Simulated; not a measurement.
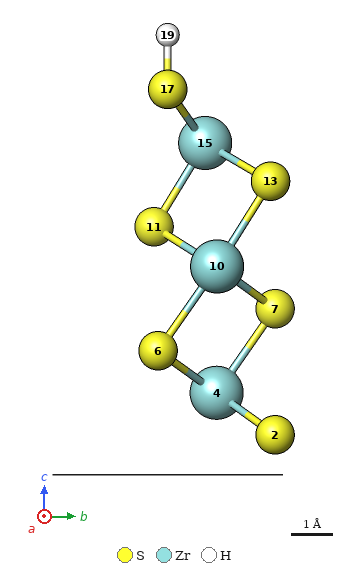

A slab of composition Zr$_{6}$HS$_{12}$ (cut from the P-3m1 phase), before the constrained relaxation. A ball-and-stick model of the cell of the calculation, outlined in the plane, without the vacuum (origin shifted), seen along the a axis.

Case: H put at a top S site. The slab is the (1 0 0) face of ZrS2 with H on it. 8 atoms are held fixed.

Theory: DFT PBE+D3(BJ), scalar-relativistic, plane waves, PAW.

Input
```yaml
crystal:
  lattice:
    - [7.2700393847, 0.0, 0.0]
    - [0.0, 5.7227454464, 0.0]
    - [0.0, 0.0, 27.3947183916]
  atoms:
    - { symbol: S, position: [0.5, 0.2552453887, 0.3102787873] }
    - { symbol: S, position: [0.0, 0.2552453887, 0.3102787873] }
    - { symbol: Zr, position: [0.25, 0.0, 0.3485832437] }
    - { symbol: Zr, position: [0.75, 0.0, 0.3485832437] }
    - { symbol: S, position: [0.5, 0.7447546113, 0.3868877002] }
    - { symbol: S, position: [0.0, 0.7447546113, 0.3868877002] }
    - { symbol: S, position: [0.75, 0.2552453887, 0.4251921568] }
    - { symbol: S, position: [0.25, 0.2552453887, 0.4251921568] }
    - { symbol: Zr, position: [0.5, 0.0021019192, 0.4637262489] }
    - { symbol: Zr, position: [0.0, 0.0021019192, 0.4637262489] }
    - { symbol: S, position: [0.75, 0.7272558534, 0.4999111544] }
    - { symbol: S, position: [0.25, 0.7272558534, 0.4999111544] }
    - { symbol: S, position: [0.0, 0.2353610761, 0.5413903036] }
    - { symbol: S, position: [0.5, 0.2353610761, 0.5413903036] }
    - { symbol: Zr, position: [0.75, -0.0500008208, 0.576262035] }
    - { symbol: Zr, position: [0.25, -0.0500008208, 0.576262035] }
    - { symbol: S, position: [0.0, 0.7867343895, 0.6251231361] }
    - { symbol: S, position: [0.5, 0.7867343895, 0.6251231361] }
    - { symbol: H, position: [0.5, 0.7867343895, 0.6747677421], spin: 1.0 }
basis:
  ecutwfc: 420
kpoints:
  mp_grid: { grid: [4, 5, 1] }
hamiltonian:
  xc: pbe
  dispersion: d3bj
scf:
  occupations: { method: gaussian, width: 0.05 }
output:
  forces: true
  eigenvalues: true
  populations: true
  write_density: true
  write_potential: true
  elf: true
  volumetric_format: npy
magnetization:
  spin_polarized: true
relax:
  adjacent_minimum: "off"
  f_tol: 0.03
  max_steps: 70
  constraints: [{ sites: [0, 1, 2, 3, 4, 5, 6, 7] }]
efield:
  axis: 3
  dipole_correction: true
  ramp_width: 0.04
```

Launched with:
```bash
dft run input.yaml --threads 4 --pin off --max-ram 10240MiB --backend cpu --events-out ev --progress --plain --runs-dir out
```

Where does the constrained relaxation end?

Answer. Over 9 accepted moves (11 points after the start) the energy falls by 0.613 eV per cell of the calculation. The largest force component left free by the constraints goes from 1.7 to 0.0087 eV/Å. The line search rejected the trial steps at points 8, 10 of the run, counted from 0. The atom that moves furthest is H19 (0.68 Å at 64° to the normal (−c side)). Largest moves by element: H 0.68 Å, S 0.23 Å, Zr 0.16 Å. The cell doesn't change. Some distances before and after: Zr15–S18 2.443 → 2.683 Å, Zr15–Zr16 3.635 → 3.476 Å, Zr9–S14 2.512 → 2.621 Å, S13–Zr15 2.624 → 2.522 Å. Bond angles that change, for instance: Zr15–S18–H19 123.2° → 98.3°, Zr15–S14–Zr16 87.7° → 95.6°, S12–Zr16–S18 105.6° → 98.9°. The program noted that the starting moments weren't kept.

The end point in the same view:

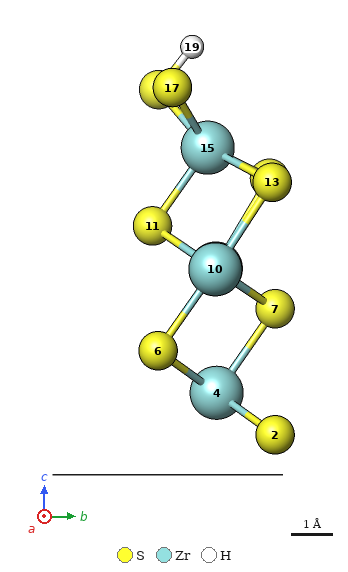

Limits of the set-up: the periodic images lie only 5.7 Å apart, so the values are limited by the cell's size.

A run of the PBE+D3(BJ) relaxation behind this (19 atoms in its input) needed 22 min (wall time) on 4 threads of Arm Neoverse V2, with a peak memory of 3.2 GiB. The host was shared, so the time is rough. The program was a development build.
